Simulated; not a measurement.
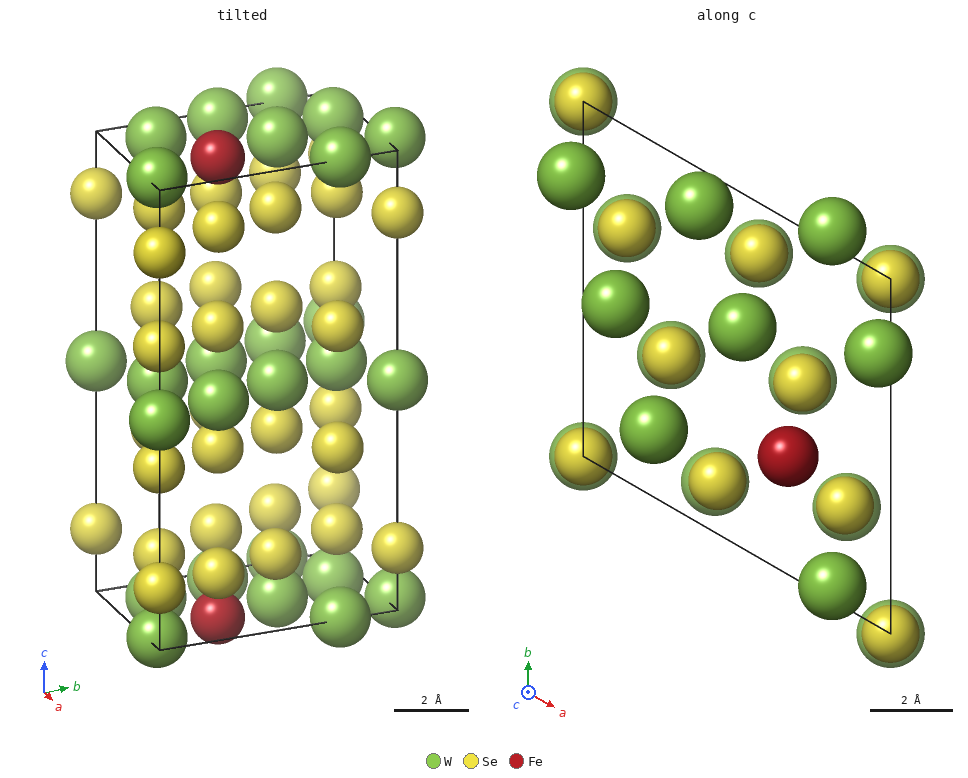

Spheres-only representation of a periodic structure, projected slightly off an axis and along the c axis. The simulation cell is outlined; an atom on or near a face, edge or corner is repeated at each equivalent position. Cell: a = 8.676 Å, b = 8.676 Å, c = 12.793 Å, α = 90.00°, β = 90.00°, γ = 120.00°.

State composition, symmetry and coordination.

It has the composition FeW13Se28. Within 0.01 Å the space group is P-6 (No. 174), primitive hexagonal. The cell has 42 atoms, namely 1 Fe, 13 W, 28 Se. The W atoms are each bonded to six Se in a trigonal prismatic arrangement at about 2.5 Å. Each Fe has six Se in a trigonal prismatic arrangement at about 2.4 Å. Some metal-metal contacts may not be counted.

The structure comes from a structure listed in the Materials Project, repeated into a supercell with a point defect put in. The atoms were relaxed in a fixed cell with DFT PBE+D3(BJ), scalar-relativistic, plane waves, PAW.

Run time: the PBE+D3(BJ) relaxation behind this (42 atoms in its input) took 1.8 min of wall time on 4 threads of Intel Xeon 6975P-C (Granite Rapids), with a peak memory of 5.9 GiB. The host was shared, so the time is rough. The program was a development build.
